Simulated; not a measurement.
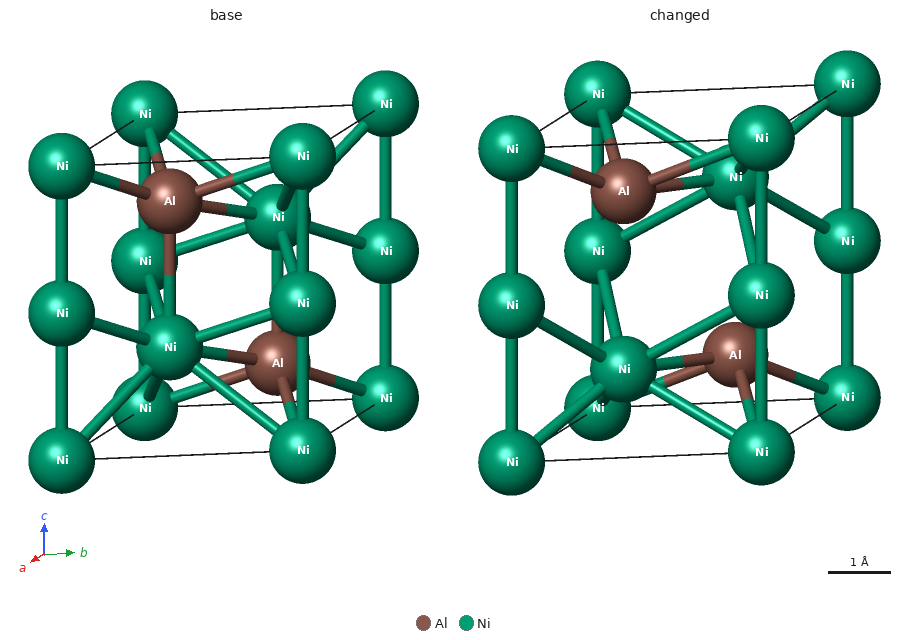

Left: a symmetric starting cell of AlNi₂. Right: the same structure after one change, at the same scale. The picture is a ball-and-stick view of the cell of the calculation, seen slightly off an axis.

Computed with DFT PBE, scalar-relativistic, plane waves, PAW. (plane-wave cutoff 420 eV; k-point mesh 12 × 12 × 8; occupations gaussian; smearing width 0.1 eV; no spin polarisation)

### What was changed?

The cell is strained by +6.7 % along c and +3.7 % across it (volume +14.6 %) and atoms are displaced by up to 0.46 Å (root mean square over those that move 0.33 Å) relative to the cell. No relaxation follows. The starting cell wasn't computed here and needn't be at equilibrium, so pressure and forces aren't due to the change alone.

### What does the change do?

Near-neighbour distances before and after: Al–Ni 2.429 → 2.967 Å, Ni–Ni 2.467 → 2.772 Å, Al–Ni 2.476 → 2.264 to 2.609 Å, Ni–Ni 2.452 → 2.616 Å. The space group stays P-3m1 (No. 164). The pressure is −7.8 GPa (not all of it need come from the change, since the unchanged cell can be under pressure at this level too). The principal stresses (compression positive) are −5.4 GPa along c and −9.0 GPa across it. The largest forces, 1.7 eV/Å, act on 2 Ni atoms of the calculation's cell. The forces point partly back along the displacements (cosine −0.60).

The PBE single point behind this (6 atoms in its input) took 16 s (wall time) on one thread (processor not recorded). Command: `dft run input.yaml --threads 1 --pin off --max-ram 2560MiB --backend cpu --events-out ev --progress --plain --runs-dir out`. The program was a development build.
